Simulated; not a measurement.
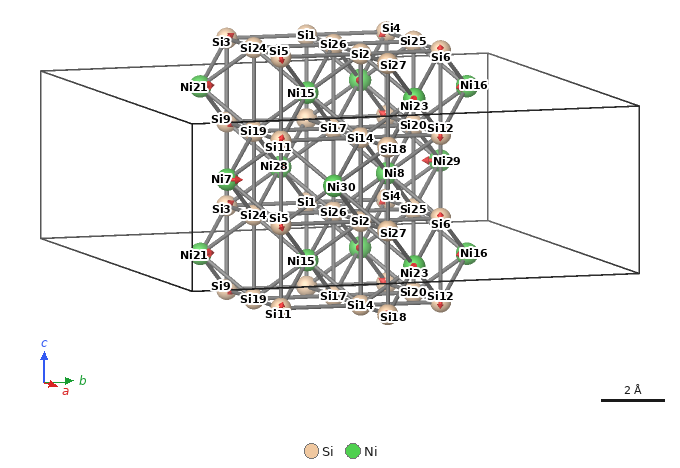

This is a relaxation of a wire of composition Si₂Ni. The starting structure is drawn; red arrows show the displacements (the part carried along by the change of the cell is left out), at their true length.

The picture is a ball-and-stick view of the cell of the calculation, with the vacuum cut short (origin shifted), seen slightly off an axis.

Case: wire along [0 0 1], 30 atoms a period.

Theory: DFT PBEsol, scalar-relativistic, plane waves, PAW.

Input
```yaml
crystal:
  lattice:
    - [17.1, 0.0, 0.0]
    - [0.0, 17.4, 0.0]
    - [0.0, 0.0, 5.3913419787]
  atoms:
    - { symbol: Si, position: [0.2635376325, 0.5, 0.75] }
    - { symbol: Si, position: [0.5788207892, 0.5, 0.75] }
    - { symbol: Si, position: [0.2635376325, 0.3450763799, 0.75] }
    - { symbol: Si, position: [0.2635376325, 0.6549236201, 0.75] }
    - { symbol: Si, position: [0.5788207892, 0.3450763799, 0.75] }
    - { symbol: Si, position: [0.5788207892, 0.6549236201, 0.75] }
    - { symbol: Ni, position: [0.5, 0.2676145699, 0.0] }
    - { symbol: Ni, position: [0.5, 0.57746181, 0.0] }
    - { symbol: Si, position: [0.2635376325, 0.3450763799, 0.25] }
    - { symbol: Si, position: [0.2635376325, 0.6549236201, 0.25] }
    - { symbol: Si, position: [0.5788207892, 0.3450763799, 0.25] }
    - { symbol: Si, position: [0.5788207892, 0.6549236201, 0.25] }
    - { symbol: Si, position: [0.2635376325, 0.5, 0.25] }
    - { symbol: Si, position: [0.5788207892, 0.5, 0.25] }
    - { symbol: Ni, position: [0.5, 0.42253819, 0.5] }
    - { symbol: Ni, position: [0.5, 0.7323854301, 0.5] }
    - { symbol: Si, position: [0.4211792108, 0.5, 0.25] }
    - { symbol: Si, position: [0.7364623675, 0.5, 0.25] }
    - { symbol: Si, position: [0.4211792108, 0.3450763799, 0.25] }
    - { symbol: Si, position: [0.4211792108, 0.6549236201, 0.25] }
    - { symbol: Ni, position: [0.3423584217, 0.2676145699, 0.5] }
    - { symbol: Ni, position: [0.3423584217, 0.57746181, 0.5] }
    - { symbol: Ni, position: [0.6576415783, 0.57746181, 0.5] }
    - { symbol: Si, position: [0.4211792108, 0.3450763799, 0.75] }
    - { symbol: Si, position: [0.4211792108, 0.6549236201, 0.75] }
    - { symbol: Si, position: [0.4211792108, 0.5, 0.75] }
    - { symbol: Si, position: [0.7364623675, 0.5, 0.75] }
    - { symbol: Ni, position: [0.3423584217, 0.42253819, 0.0] }
    - { symbol: Ni, position: [0.3423584217, 0.7323854301, 0.0] }
    - { symbol: Ni, position: [0.6576415783, 0.42253819, 0.0] }
basis:
  ecutwfc: 420
kpoints:
  mp_grid: { grid: [1, 1, 10] }
hamiltonian:
  xc: pbesol
scf:
  occupations: { method: gaussian, width: 0.05 }
output:
  forces: true
  stress: true
  eigenvalues: true
  populations: true
  write_density: true
  write_potential: true
  elf: true
  volumetric_format: npy
relax:
  adjacent_minimum: "off"
  f_tol: 0.02
  max_steps: 45
  cell: { fix: [a, b, alpha, beta, gamma], stress_tol: 0.03 }
```

Launched with:
```bash
dft run input.yaml --threads 4 --pin off --max-ram 11264MiB --backend cpu --events-out ev --progress --plain --runs-dir out
```

### What did the optimiser do to the structure, and how much energy did it gain?

The largest moves relative to the structure's centre, 0.60 Å, are those of Ni21 and Ni29. By element the largest moves are Ni 0.60 Å, Si 0.31 Å. Along the periodic axis the drawn cell goes c 5.391 → 5.517 Å (+2.3 %). Among the contacts that change: Si5–Si11 2.696 → 3.193 Å, Si3–Si9 2.696 → 3.082 Å, Si5–Si11 (another image) 2.696 → 2.324 Å, Si3–Si9 (another image) 2.696 → 2.435 Å. Among the angles between lasting bonds that change: Si6–Ni16–Si12 70.5° → 93.2°, Si6–Ni16–Si20 109.5° → 130.6°, Ni16–Si12–Ni23 109.5° → 88.7°. Over 8 accepted moves (9 points after the start) the energy falls by 2.482 eV per cell of the calculation. Largest force component: 1.8 eV/Å at the start, 0.018 eV/Å at the end. The SCF was repeated once at an unchanged geometry on a basis and grid sized afresh for the cell, which shifted the energy by 3.6 meV per cell of the calculation at most. Cost: 23 min on 4 threads of AMD EPYC 7R43 64-Core Processor (Zen 3) (shared host), peak memory 5 GiB.
